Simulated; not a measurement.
## Run report: In$_{16}$SiSe$_{16}$, single-point calculation (part 1 of 2)

- system: In$_{16}$SiSe$_{16}$ (defect cell, 33 atoms in the cell)
- method: DFT PBE, scalar-relativistic, plane waves, PAW, spin-polarised

The structure derives from an entry of the Crystallography Open Database.

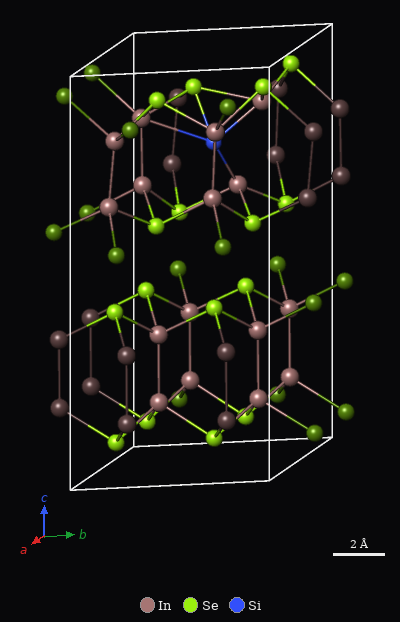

Figure 1. The input geometry (ball-and-stick view of the cell of the calculation, seen slightly off an axis; neighbours outside the cell are drawn fainter). An atom can appear more than once, as a periodic image.

Results in brief

- outcome: converged
- electrons treated: 468
- free energy: −177720.2130 eV
- Fermi energy: 7.330 eV
- gap on the k-point mesh: 0.41 eV
- net moment of the cell: 0.00 μB
- integrated absolute moment: 0.00 μB
- largest force (length of the vector): 0.034 eV/Å
- hardware: 4 threads of Arm Neoverse V1, 24 GiB of memory available, shared host
- wall time: 5.4 min (CPU time 21 min)
- peak memory: 5.8 GiB

The program warns: the state was not tested for a lower one.

Input file
```yaml
crystal:
  lattice:
    - [8.1, 0.0, 0.0]
    - [-4.05, 7.014806, 0.0]
    - [0.0, 0.0, 16.93]
  atoms:
    - { symbol: In, position: [0.1649597201, 0.3377979564, 0.1696732159] }
    - { symbol: In, position: [0.1672249166, 0.8398279232, 0.1668575918] }
    - { symbol: In, position: [0.6628672733, 0.3390442281, 0.168964471] }
    - { symbol: In, position: [0.6679207631, 0.8411370331, 0.1673515009] }
    - { symbol: In, position: [0.3102586165, 0.1438711752, 0.6612323343] }
    - { symbol: In, position: [0.2683391952, 0.6106846088, 0.6481831017] }
    - { symbol: In, position: [0.8080067094, 0.1331745327, 0.6606597177] }
    - { symbol: In, position: [0.8100071265, 0.6555253445, 0.6701895848] }
    - { symbol: In, position: [0.1605590278, 0.3339891244, 0.334349253] }
    - { symbol: In, position: [0.1621922075, 0.8355897476, 0.3319743845] }
    - { symbol: In, position: [0.6599995711, 0.3360379208, 0.3329172705] }
    - { symbol: In, position: [0.6623747546, 0.8361765315, 0.332149649] }
    - { symbol: In, position: [0.3414495792, 0.1471894504, 0.8270376311] }
    - { symbol: In, position: [0.4329068838, 0.7829504282, 0.8636155114] }
    - { symbol: In, position: [0.8555723925, 0.1774355741, 0.8247924097] }
    - { symbol: In, position: [0.8510212849, 0.6821090686, 0.8347937434] }
    - { symbol: Se, position: [0.1236490882, 0.2714178341, 0.5740029414] }
    - { symbol: Se, position: [0.1341219577, 0.810585033, 0.5832355308] }
    - { symbol: Se, position: [0.6529493943, 0.3213838775, 0.5946063384] }
    - { symbol: Se, position: [0.6310955418, 0.8002768055, 0.5888866391] }
    - { symbol: Se, position: [0.3313563786, 0.1743122, 0.09210466] }
    - { symbol: Se, position: [0.3333466901, 0.6697763843, 0.0928554032] }
    - { symbol: Se, position: [0.8327137659, 0.1768261113, 0.0935291684] }
    - { symbol: Se, position: [0.8319050333, 0.6703862641, 0.092957576] }
    - { symbol: Se, position: [0.2052804238, 0.3671213067, 0.8834725982] }
    - { symbol: Se, position: [0.178730662, 0.8492755208, 0.925625892] }
    - { symbol: Se, position: [0.6783626152, 0.3344910135, 0.9011238507] }
    - { symbol: Se, position: [0.7688512314, 0.8972555408, 0.930712869] }
    - { symbol: Se, position: [0.3282805703, 0.1672764409, 0.4085390116] }
    - { symbol: Se, position: [0.3290819874, 0.669445647, 0.407580672] }
    - { symbol: Se, position: [0.8253151192, 0.1687148456, 0.4078937901] }
    - { symbol: Se, position: [0.8290945727, 0.6700274478, 0.4074257632] }
    - { symbol: Si, position: [0.4115584787, 0.5343304592, 0.767185512] }
magnetization:
  spin_polarized: true
basis:
  ecutwfc: 420
  fft_grid_basis: typed
kpoints:
  mp_grid: { grid: [3, 3, 1] }
hamiltonian:
  xc: pbe
  pseudopotentials: { kind: paw }
scf:
  occupations: { method: gaussian, width: 0.05 }
  n_extra_bands: 13
output:
  forces: true
  stress: false
  eigenvalues: true
  bader: false
  write_density: false
  volumetric_format: npy
  populations: true
  band_densities: [{ e_range: [-0.81, -0.2] }, { e_range: [0.2, 0.81] }]
  dos:
    e_range: [-30, 8]
    de: 0.02
    method: { smearing: { sigma: 0.03, scheme: gaussian } }
    projected: { site_lists: { In: [In], Se: [Se], Si: [Si] } }
checkpoint:
  read: start.run
  write: ck
  compress: false
  write_wavefunctions: false
  write_every: 100000
```

Launched with:
```bash
dft run input.yaml --threads 4 --pin off --max-ram 10240MiB --backend cpu --events-out ev --progress --plain --runs-dir out
```

Output
```
Warning: checkpoint.read: spin seed differs: saved 3d67a6641051…, current d17f59e721c1…; the loaded state replaces the seed-built initial guess (but the starting_ns of a DFT+U solve that opens without the state's occupation matrices), so the run may converge into the producing seed's basin, or, where the symmetry group that follows from this deck's starting moments and starting_ns does not hold the saved magnetisation, lose that magnetisation at its first build. Where atoms have moved since the state was saved, this difference can also decide whether moments are moved with them. A self-consistent run of this deck without the state starts from its starting moments and, under a DFT+U term, its starting_ns
scf.n_extra_bands = 13 over 234 filled bands (N_el = 468.0): the run solves 247 bands
Engine: dft, aarch64-unknown-linux-gnu
Pseudopotentials: kind: paw
Pseudopotential: In, paw, valence charge 13, recommended cutoff 420 eV (normal), In.paw
Pseudopotential: Se, paw, valence charge 16, recommended cutoff 420 eV (normal), Se.paw
Pseudopotential: Si, paw, valence charge 4, recommended cutoff 420 eV (normal), Si.paw
Functional definition: PBE
  parameter kappa = 0.804
  parameter beta = 0.06672455060314922
  exchange = pbe_x(kappa = kappa, mu = beta*pi^2/3)
  correlation = pbe_c(beta = beta)
Crystal: 33 atoms, lattice volume = 961.961 Å³
Basis set: ecut = 420 eV, 18855 PW (Γ), exchange–correlation on 120×120×240 points (8 copies of the dense FFT grid, shifted against one another)
Bands: 247, of which v1, the nominal top of the filled ones, is band 234 counted from 1 (233 counted from 0)
Symmetry: 1 space group operations
Space group: P1 (ITA 1), of the structure as read, at distance tolerance 9.9e-5 Å
k-points: 5 of 9 (time reversal used)
Non-local potential: In, projectors of the file, l = 0: 2, l = 1: 2, l = 2: 2, l = 3: 2
Non-local potential: Se, projectors of the file, l = 0: 2, l = 1: 2, l = 2: 3, l = 3: 1
Non-local potential: Si, projectors of the file, l = 0: 2, l = 1: 2, l = 2: 2
PAW form: soft (Blöchl's): semilocal exchange-correlation on the pseudo side does not see the compensation charge
PAW one-centre angular grid: In, 590 points (default); XC on 64 Gauss nodes
PAW one-centre angular grid: Se, 590 points (default); XC on 64 Gauss nodes
PAW one-centre angular grid: Si, 110 points (default); XC on 64 Gauss nodes
Initial density: read from a saved state, or passed on in memory by an earlier SCF of this step, an earlier step, the calling program or the single point that the run made first
Stability of the state it starts from, as read at its close in the collinear treatment: not read negative (Ritz values of 1 − χ₀K, real part plus size of imaginary part, from 0.91 to 0.94, by its mixing steps under no symmetry); its run was given moments
Initial wavefunctions: pseudopotential atomic-orbital guess
Functional: x = pbe(κ = 0.804, μ = 0.2195149727645171), c = pbe(β = 0.06672455060314922)
iter 1 solved again at ethr=1.45e-8 eV; its pass at ethr=3.10e-3 eV (dr2=6.81e-5 eV) is discarded
SCF iter   1: F=—  HF=-177720.212998 eV  |F-HF|=—  |Δ(HF+E_count)|=         —  Δρ=6.44e-7 (↑6.44e-7 ↓6.36e-7)  dr2=2.54e-8  dr2_m=2.85e-10  M=0.000 μB ∫|m|=0.000 μB  β_m=0.30  ethr=1.45e-8  ⟨swp⟩=4.0  Hψ=18240  notcnv=0
preconditioner: auto → Resta (q_TF=auto, 2.420 Å⁻¹)  ε∞=4.1  [insulator: Δε(μ)=0.411 eV  Ē_g=11.887 eV  σ=0.050 eV  W_gap=1.00  n_scr=246 (ndim 8)  ℏωp=21.0 eV  f_vac=0.087  D(μ)=0.00/eV (n_scr^D=0)  ε∞_Penn≈4.1]
spin=Collinear: Resta preconditioning applied to the charge; magnetization (m = ρ↑ − ρ↓) channel mixes plain (no charge-response kernel on spin).
SCF iter   2: F=-177720.212998 eV  HF=-177720.212998 eV  |F-HF|=2.91e-8  |Δ(HF+E_count)|=   9.98e-9  Δρ=4.83e-7 (↑4.83e-7 ↓4.79e-7)  dr2=1.29e-8  dr2_m=1.75e-10  M=0.000 μB ∫|m|=0.000 μB  ethr=5.43e-12  ⟨swp⟩=6.0  Hψ=10154  notcnv=0
SCF 1 converged in 2 iterations: F = -177720.212998 eV  dr2 = 1.29e-8
  greatest PAW one-centre occupation: 1.000 electrons in one spin orbital (limit 2), on the Se atom at site 27 (counted from 0), in its partial waves of l = 2
NSCF: frozen V_eff on 5 k-points
SCF converged after 2 iterations
Magnetization: 0.0000 μB (234.0000 up, 234.0000 down)
Absolute magnetization: 0.0000 μB (∫|ρ↑−ρ↓|, with the PAW one-centre terms)
Spin contamination: 0.0000 ħ² per cell (⟨S²⟩ above its minimum at these occupations)
Per-site moments (μB) at R_I (Å): [(-6.691285838227154e-10, 1.0975605384064224), (-3.2466893158551563e-9, 1.0990157211458074), (2.8745318670673444e-8, 1.0958804484831188), (-2.348148752902069e-9, 1.0991434056269598), (1.3165667528996644e-7, 1.0955436142243389), (5.647261957574471e-7, 1.0520618678900633), (4.6988059192460507e-7, 1.086443372573174), (1.8271963674078072e-7, 1.0967107660538813), (-7.661074768198509e-10, 1.0971676933437595), (2.9233306264740254e-9, 1.098487151527581), (3.1738808597854954e-8, 1.0955994966106763), (2.425090018629942e-9, 1.0973150105890321), (8.741646973057048e-8, 1.1042076833740437), (4.44362209767769e-7, 1.0437470983317056), (3.920754130980581e-7, 1.092872257250642), (2.1331712883673934e-7, 1.107414404873964), (-2.2360595338415617e-6, 1.097597064791382), (1.5152301123160046e-6, 1.0735357239536734), (2.2799699405774828e-7, 1.0955436142243389), (-2.184040785800087e-6, 1.086443372573174), (1.7578855785869226e-8, 1.0975605384064224), (-2.2532157316561878e-8, 1.0991434056269598), (-4.257530564494178e-8, 1.0958804484831188), (5.956424632859724e-9, 1.0959590523576275), (-1.6085039111324158e-8, 1.03034845413581), (1.8268372871646468e-6, 1.0705639011402466), (2.670864768809287e-7, 1.1049143943583135), (-1.9933105790758137e-6, 1.0939308585841787), (-2.7542894892357336e-8, 1.0955994966106763), (-4.7909692672309166e-8, 1.0971676933437595), (-5.663865718773919e-8, 1.0957335334006528), (-2.2634459112149584e-8, 1.0973150105890321), (-4.9900219214025176e-6, 1.03034845413581)]
Free energy (F): -177720.212998 eV
Harris-Foulkes:  -177720.212998 eV  (|F-HF|=2.91e-8)
Internal energy: -177720.212998 eV  (E = F + TS)
E sigma→0 (E₀):  -177720.212998 eV
Fermi energy:    7.330258 eV
--- Per-component energies (eV) ---
  E_band       = -7334.168893
  E_kinetic    = 5818.031407
  E_local      = -63742.129559  (includes V_loc(G=0)·N_el)
  E_nonlocal   = -3629.390373
  E_hartree    = 29387.379662
  E_xc         = -5164.417532
  E_vxc        = -3201.728161  (∫ρ·V_xc dr)
  E_paw        = -97572.612990  (= ΣΔE_a)
  E_vpaw       = -1353.708433  (= ΣTr[D̂ρ^β])
  E_aug_tail   = -0.009171  (compensation charges beyond the density's cutoff)
  E_ewald      = -42817.064441
  E_smearing   = -0.000000  (= −TS)
  E_closure    = -0.000000  (closes the sum)
  Σ components = -177720.212998   (vs F -177720.212998, Δ=0.00e0)
--- Forces (eV/Å), atoms counted from 1 ---
  atom   1  In     0.00107111     0.00417727    -0.00213446
  atom   2  In     0.00327686    -0.00165803    -0.00514680
  atom   3  In    -0.00131539    -0.00041185     0.00105437
  atom   4  In    -0.00262751    -0.00351192     0.00221431
  atom   5  In     0.00416698     0.00310032     0.00863154
  atom   6  In     0.01264475    -0.00383255     0.02070498
  atom   7  In    -0.00306995    -0.00239145    -0.00566580
  atom   8  In     0.01475068     0.00730190    -0.00774672
  atom   9  In    -0.00136563    -0.00365181    -0.00236119
  atom  10  In    -0.00215119     0.00088379    -0.00102668
  atom  11  In     0.00232562    -0.00173317     0.00011042
  atom  12  In     0.00307643     0.00303414     0.00588360
  atom  13  In     0.00170080    -0.00320429     0.00518835
  atom  14  In    -0.01189661    -0.02262953    -0.00469853
  atom  15  In    -0.00664678     0.00634075     0.00267602
  atom  16  In    -0.01060508    -0.01189541    -0.00836665
  atom  17  Se    -0.00630357    -0.00123384     0.00877711
  atom  18  Se    -0.00483289    -0.00767466    -0.00539277
  atom  19  Se     0.00568088     0.00522103     0.00369752
  atom  20  Se     0.00577899     0.00545712    -0.00063786
  atom  21  Se     0.00037146    -0.00625566    -0.00502455
  atom  22  Se    -0.00813976     0.00253971    -0.00875072
  atom  23  Se     0.00009921     0.00200476     0.00002962
  atom  24  Se     0.00290197     0.00463936    -0.00897047
  atom  25  Se    -0.00417537     0.00050890    -0.00525938
  atom  26  Se     0.00889116     0.00636650     0.00855336
  atom  27  Se     0.00892216    -0.00309806     0.00195669
  atom  28  Se     0.00981432     0.00036599     0.01173559
  atom  29  Se     0.00437366     0.00002990    -0.00487843
  atom  30  Se     0.00205826     0.00023769    -0.00562685
  atom  31  Se    -0.00306622    -0.00305816    -0.00273666
  atom  32  Se    -0.00236558    -0.00001651    -0.00067636
  atom  33  Si    -0.02334508     0.02404474     0.00389084
  max |Σ_I F_I| component: 3.46e-6 eV/Å
--- Band table (eV; the first three rows and the last of 10) ---
```
